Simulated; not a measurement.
Al₈O: geometry relaxation (part 2 of 2)

Continued. System: Al₈O (slab, 9 atoms in the cell). Method: DFT PBEsol, scalar-relativistic, plane waves, PAW, no spin polarisation; cutoff 420 eV, 12×12×1 k-mesh, Gaussian smearing of 0.1 eV. The structure derives from a Materials Project entry. The input holds or restrains some coordinates. It belongs to a series of runs on one base structure; here: O put at a hollow Al-Al-Al site.

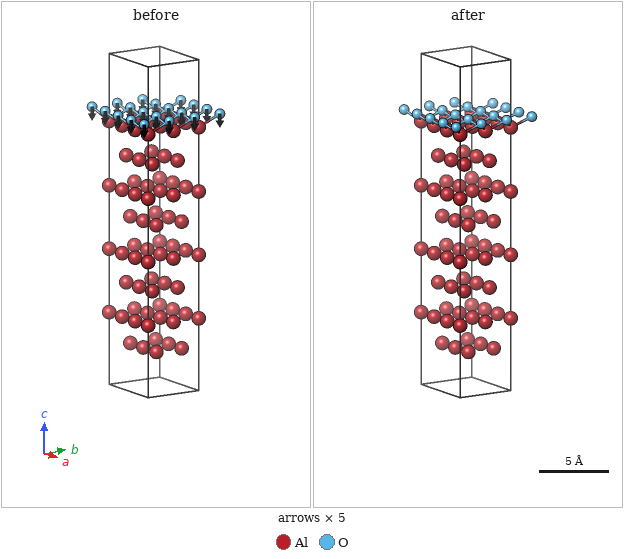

**Figure 1.** Before (left) and after (right) the restrained relaxation, at one scale (ball-and-stick view of the 3 × 2 repeat of the cell, with the vacuum cut short, with bonded neighbours outside it, seen slightly off an axis). The black arrows give the displacements, magnified 5 times. O9 moves most: 0.21 Å. By element the largest moves are O 0.21 Å, Al 0.03 Å. The lattice vectors keep their values. Distances before and after: Al8–O9 1.878 → 1.792 Å. Among the angles that change: Al8–O9–Al8 98.1° → 104.6°, O9–Al8–O9 98.1° → 104.6°. The energy falls by 32.8 meV per atom in 4 geometry steps. Largest force component: 3 eV/Å at the start, 0.013 eV/Å at the end. (Atoms are counted from 1 in the order of the input.)

```
WARN: The output density's exchange-correlation potential varies sharply where the density is thin. Do not read a vacuum level from v_tot or v_xc, or from such a field of the output density. On a cell that repeats whose density bears no net charge and no dipole along the vacuum's axis use v_es (v_loc + v_h of the components); under efield.dipole_correction with no amplitude use v_es + v_field, which holds any external_charges[].barrier, or the levels of the report's work_function block, which leave it out; under a non-zero efield.amplitude the vacuum is tilted and has no level; on a cell that repeats and bears such a dipole with no correction it is tilted too, and efield.dipole_correction with no amplitude gives each side of its ramp a level where efield: is served; in a cell that repeats whose density bears a net charge (total_charge, or a fill off its count) it is curved and has none; of a slab under crystal.periodic whose density bears no net charge use v_es, which has a level on each side, short of where the two are joined; of another it falls or rises all the way out and has none; of a slab beside external_charges read slab_vacuum_level instead, which it has where they leave it neutral. The grid or the basis barely resolves most such structure, and the values can differ between equally converged runs; as a rule a tighter scf.convergence.dr2_threshold does not remove it. Where the density itself ripples (under the LDA too) a higher basis.ecutwfc lessens it. The files hold the spikes' plane waves up to the density's cutoff. Files: v_tot_of_output_density and the like, and their columns of v_z.tsv (output.write_potential); v_xc_of_output_density and the like, and their columns of v_comp_z.tsv (output.write_potential_components). Measured: with its Gaussian average of σ = 0.25 Å subtracted twice, the exchange-correlation potential is over 0.1 eV at 13 of the grid points where the equally averaged density (valence and model cores) is under 1e-3 e/Å³, and 0.210 eV at the most among them, at an averaged density of 2.8e-7 e/Å³. The input density's (outcome.potential() and, of a run that writes arrays, v_tot and v_xc) is over 0.1 eV, so measured, at 33 points of its own thin density, 0.413 eV at the most. See output.write_potential in the manual, Limitations
SCF converged after 2 iterations
Free energy (F): -4758.562198 eV
Harris-Foulkes:  -4758.562198 eV  (|F-HF|=6.04e-8)
Internal energy: -4758.546308 eV  (E = F + TS)
E sigma→0 (E₀):  -4758.554253 eV
Entropy (-TS):   -0.015890 eV (-1.766 meV/atom)
Fermi energy:    2.397376 eV
Dipole field:    D = -0.024999 V/Å  (p = -0.033988 e·Å, saw-weighted, corrected)
Work function:   Φ+ = 5.0697 eV   Φ− = 4.1869 eV
Levels:          The Fermi level and band energies are counted from a zero that moves with the ramp; work functions are not
--- Per-component energies (eV) ---
  E_band       = -100.125693
  E_kinetic    = 363.518917
  E_local      = -12747.658746  (includes V_loc(G=0)·N_el)
  E_nonlocal   = 131.698778
  E_hartree    = 6272.514176
  E_xc         = -389.141216
  E_vxc        = -328.060952  (∫ρ·V_xc dr)
  E_paw        = -3791.005276  (= ΣΔE_a)
  E_vpaw       = -65.647226  (= ΣTr[D̂ρ^β])
  E_aug_tail   = 0.002466  (compensation charges beyond the density's cutoff)
  E_efield     = 0.000425  (sawtooth field / dipole correction)
  E_vefield    = 0.974810  (∫n·V_field dr)
  E_ewald      = 5401.335769
  E_core_change = 0.188400  (= ΣΔE_core)
  E_smearing   = -0.015890  (= −TS)
  E_closure    = 0.000000  (closes the sum)
  Σ components = -4758.562198   (vs F -4758.562198, Δ=0.00e0)
--- Forces (eV/Å), atoms counted from 1 ---
  atom   1  Al     0.00000000     0.00000000    -0.03687399
  atom   2  Al     0.00000000    -0.00000000     0.03100762
  atom   3  Al     0.00000000    -0.00000000     0.02907298
  atom   4  Al     0.00000000     0.00000000    -0.02342806
  atom   5  Al     0.00000000     0.00000000     0.00152763
  atom   6  Al     0.00000000     0.00000000    -0.00121791
  atom   7  Al     0.00000000    -0.00000000     0.00486816
  atom   8  Al    -0.00000000    -0.00000000     0.00766425
  atom   9  O      0.00000000     0.00000000    -0.01264908
  max |Σ_I F_I| component: 2.84e-5 eV/Å
--- Band table (eV; the first three rows and the last of 19) ---
  k-point 0: bands = ["-18.8361", "-8.6883", "-8.3619", "-7.8261", "-7.1015", "-6.2188", "-5.2173", "-4.1023", "-2.8415", "-2.2526", "-2.2526", "-1.6085", "-0.0162", "1.6646", "3.4062", "5.0472", "6.2128", "6.8737", "7.2126", "7.9136", "8.1771", "9.2332", "9.6156", "10.8875"]
  k-point 1: bands = ["-18.7689", "-8.5185", "-8.1932", "-7.6594", "-6.9384", "-6.0615", "-5.0675", "-3.9567", "-2.7250", "-2.5947", "-2.3085", "-1.4522", "0.1475", "1.8328", "3.5807", "5.2335", "6.4027", "7.0434", "7.3682", "8.0911", "8.3268", "9.4037", "9.7214", "10.7110"]
  k-point 2: bands = ["-18.5791", "-8.0107", "-7.6888", "-7.1623", "-6.4547", "-5.6008", "-4.6352", "-3.5548", "-3.4168", "-2.4571", "-2.2652", "-1.0226", "0.6026", "2.2950", "4.0460", "5.6994", "6.9144", "7.3822", "7.7015", "7.7708", "7.9410", "8.3727", "8.6176", "8.8413"]
  k-point 18: bands = ["-17.5310", "-5.3657", "-5.1645", "-2.5684", "-0.8589", "-0.7337", "-0.7226", "-0.5527", "-0.4224", "-0.4183", "-0.1145", "0.0447", "0.0662", "0.3803", "1.1384", "1.2032", "1.7728", "1.8173", "2.0021", "2.3623", "2.9952", "3.6173", "4.1160", "4.3384"]
--- Relaxed structure (5 steps of the walk, 5 accepted, 0 SCFs on fresh bases) ---
  F+E_penalty+E_count = -4758.56219792 eV   max|allowed force component| = 1.265e-2 eV/Å
  atoms:
    - { symbol: Al, position: [0.33333333333333326, 0.6666666666666665, 0.24069936559999996] }
    - { symbol: Al, position: [-1.644774851272593e-17, -2.8783559898078175e-17, 0.30669452619999993] }
    - { symbol: Al, position: [0.6666666666666667, 0.33333333333333326, 0.37268968669999997] }
    - { symbol: Al, position: [-1.644774851272593e-17, -2.8783559898078175e-17, 0.43868484729999996] }
    - { symbol: Al, position: [0.33333333333333326, 0.6666666666666665, 0.5046739777992082] }
    - { symbol: Al, position: [-1.6451673536847847e-17, -2.878468133354158e-17, 0.5704352628371159] }
    - { symbol: Al, position: [0.6666666666666667, 0.33333333333333326, 0.6360454966405708] }
    - { symbol: Al, position: [-1.7284647860577293e-17, -2.902267399746429e-17, 0.7036810389344618] }
    - { symbol: O, position: [0.33333333333333326, 0.6666666666666665, 0.7242813973363708] }
```

### Trajectory as extended XYZ (Å, eV, eV/Å), 5 frames, from step=1 to step=5
```
9
Lattice="2.8363 0.0000 0.0000 -1.4181 2.4563 0.0000 0.0000 0.0000 35.3138" Properties=species:S:1:pos:R:3:forces:R:3 step=1 energy=-4758.26694
Al    0.0000    1.6375    8.5000    0.0000   0.0000  -0.0338
Al    0.0000    0.0000   10.8305    0.0000   0.0000   0.0348
Al    1.4181    0.8188   13.1611    0.0000   0.0000   0.0254
Al    0.0000    0.0000   15.4916    0.0000   0.0000  -0.0683
Al    0.0000    1.6375   17.8037    0.0000   0.0000   0.0918
Al    0.0000    0.0000   20.1443    0.0000   0.0000   0.0150
Al    1.4181    0.8188   22.4875    0.0000   0.0000  -0.0253
Al    0.0000    0.0000   24.8655    0.0000   0.0000   2.9153
O     0.0000    1.6375   25.7855    0.0000   0.0000  -2.9551
9
Lattice="2.8363 0.0000 0.0000 -1.4181 2.4563 0.0000 0.0000 0.0000 35.3138" Properties=species:S:1:pos:R:3:forces:R:3 step=2 energy=-4758.48590
Al    0.0000    1.6375    8.5000    0.0000   0.0000  -0.0363
Al    0.0000    0.0000   10.8305    0.0000   0.0000   0.0304
Al    1.4181    0.8188   13.1611    0.0000   0.0000   0.0295
Al    0.0000    0.0000   15.4916    0.0000   0.0000  -0.0078
Al    0.0000    1.6375   17.8290    0.0000   0.0000  -0.0130
Al    0.0000    0.0000   20.1524    0.0000   0.0000   0.0028
Al    1.4181    0.8188   22.4708    0.0000   0.0000  -0.0522
Al    0.0000    0.0000   24.8342    0.0000   0.0000   1.5900
O     0.0000    1.6375   25.6582    0.0000   0.0000  -1.5429
9
Lattice="2.8363 0.0000 0.0000 -1.4181 2.4563 0.0000 0.0000 0.0000 35.3138" Properties=species:S:1:pos:R:3:forces:R:3 step=3 energy=-4758.55996
Al    0.0000    1.6375    8.5000    0.0000   0.0000  -0.0355
Al    0.0000    0.0000   10.8305    0.0000   0.0000   0.0312
Al    1.4181    0.8188   13.1611    0.0000   0.0000   0.0281
Al    0.0000    0.0000   15.4916    0.0000   0.0000  -0.0391
Al    0.0000    1.6375   17.8153    0.0000   0.0000   0.0222
Al    0.0000    0.0000   20.1387    0.0000   0.0000  -0.0140
Al    1.4181    0.8188   22.4532    0.0000   0.0000   0.1224
Al    0.0000    0.0000   24.8732    0.0000   0.0000  -0.1976
O     0.0000    1.6375   25.5939    0.0000   0.0000   0.0820
9
Lattice="2.8363 0.0000 0.0000 -1.4181 2.4563 0.0000 0.0000 0.0000 35.3138" Properties=species:S:1:pos:R:3:forces:R:3 step=4 energy=-4758.56220
Al    0.0000    1.6375    8.5000    0.0000   0.0000  -0.0369
Al    0.0000    0.0000   10.8305    0.0000   0.0000   0.0310
Al    1.4181    0.8188   13.1611    0.0000   0.0000   0.0291
Al    0.0000    0.0000   15.4916    0.0000   0.0000  -0.0234
Al    0.0000    1.6375   17.8219    0.0000   0.0000   0.0015
Al    0.0000    0.0000   20.1442    0.0000   0.0000  -0.0012
Al    1.4181    0.8188   22.4612    0.0000   0.0000   0.0049
Al    0.0000    0.0000   24.8496    0.0000   0.0000   0.0076
O     0.0000    1.6375   25.5771    0.0000   0.0000  -0.0126
9
Lattice="2.8363 0.0000 0.0000 -1.4181 2.4563 0.0000 0.0000 0.0000 35.3138" Properties=species:S:1:pos:R:3:forces:R:3 step=5 energy=-4758.56220
Al    0.0000    1.6375    8.5000    0.0000   0.0000  -0.0369
Al    0.0000    0.0000   10.8305    0.0000   0.0000   0.0310
Al    1.4181    0.8188   13.1611    0.0000   0.0000   0.0291
Al    0.0000    0.0000   15.4916    0.0000   0.0000  -0.0234
Al    0.0000    1.6375   17.8219    0.0000   0.0000   0.0015
Al    0.0000    0.0000   20.1442    0.0000   0.0000  -0.0012
Al    1.4181    0.8188   22.4612    0.0000   0.0000   0.0049
Al    0.0000    0.0000   24.8496    0.0000   0.0000   0.0077
O     0.0000    1.6375   25.5771    0.0000   0.0000  -0.0126
```

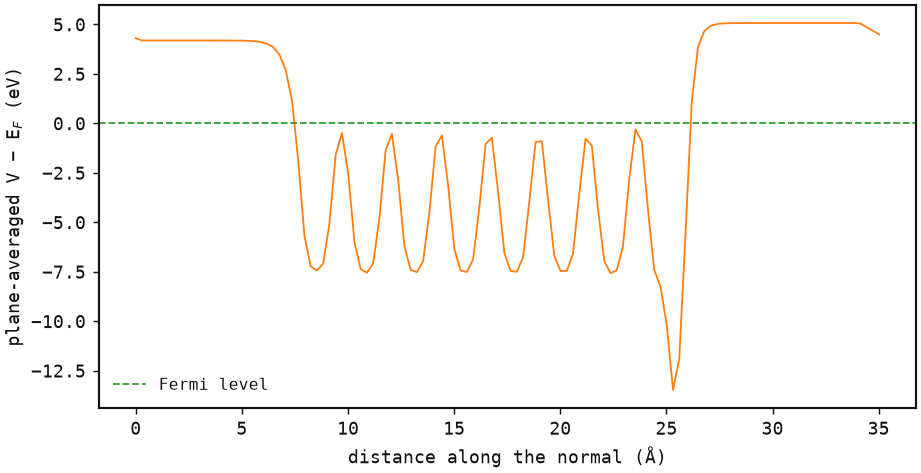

**Figure 2.** Plane average of the electrostatic potential energy of an electron across the cell, from the Fermi level. The vacuum level lies 5.07 eV above the Fermi level on the upper side and 4.19 eV on the lower.

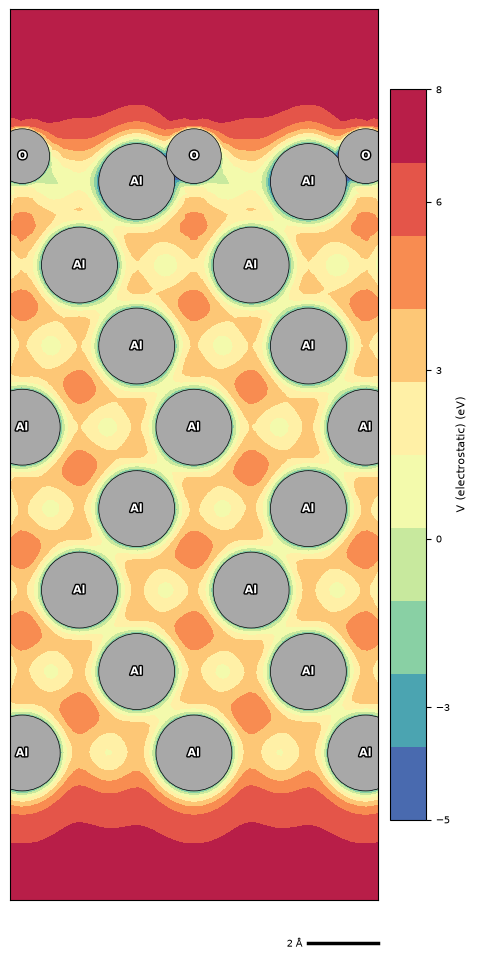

**Figure 3.** Electrostatic potential (local pseudopotential plus Hartree) felt by an electron on the (110) plane of the calculation cell, a cut from vacuum to vacuum. Grey discs, where drawn, cover atomic cores. Atoms in the plane: Al and O. The fields are those of the smooth PAW valence density.

This output came from the following input.

### Input
```yaml
crystal:
  lattice:
    - [2.8362844922, 0.0, 0.0]
    - [-1.4181422461, 2.4562944226, 0.0]
    - [0.0, 0.0, 35.3137615421]
  atoms:
    - { symbol: Al, position: [0.3333333333, 0.6666666667, 0.2406993656] }
    - { symbol: Al, position: [0.0, 0.0, 0.3066945262] }
    - { symbol: Al, position: [0.6666666667, 0.3333333333, 0.3726896867] }
    - { symbol: Al, position: [0.0, 0.0, 0.4386848473] }
    - { symbol: Al, position: [0.3333333333, 0.6666666667, 0.5041562492] }
    - { symbol: Al, position: [0.0, 0.0, 0.5704373706] }
    - { symbol: Al, position: [0.6666666667, 0.3333333333, 0.6367922409] }
    - { symbol: Al, position: [0.0, 0.0, 0.7041304592] }
    - { symbol: O, position: [0.3333333333, 0.6666666667, 0.7301826258] }
basis:
  ecutwfc: 420
kpoints:
  mp_grid: { grid: [12, 12, 1] }
hamiltonian:
  xc: pbesol
scf:
  occupations: { method: gaussian, width: 0.1 }
output:
  forces: true
  eigenvalues: true
  write_density: true
  write_potential: true
  elf: true
  volumetric_format: npy
relax:
  adjacent_minimum: "off"
  f_tol: 0.03
  max_steps: 70
  constraints: [{ sites: [0, 1, 2, 3] }]
efield:
  axis: 3
  dipole_correction: true
  ramp_width: 0.04
```

Launched with:
```bash
dft run input.yaml --threads 2 --pin off --max-ram 5120MiB --backend cpu --events-out ev --progress --plain --runs-dir out
```

### Key numbers

| quantity | value |
| --- | --- |
| outcome | converged under the restraints of the input |
| electrons treated | 30 |
| free energy | −4758.5622 eV |
| work function, top face | 5.07 eV |
| work function, bottom face | 4.19 eV |
| Fermi energy | 2.397 eV |
| gap on the k-point mesh | none (metallic) |
| final volume | 246.02 Å³ |
| work function (upper face) | 5.07 eV |
| largest force (length of the vector) at the end, held atoms and coordinates included | 0.037 eV/Å |
| hardware | 2 threads of Intel Xeon @ 2.70GHz, 189 GiB of memory available, shared host |
| wall time | 39 s (CPU time 75 s) |
| peak memory | 0.5 GiB |

### Notes

The program warns: the exchange-correlation potential is rough where the density is thin.
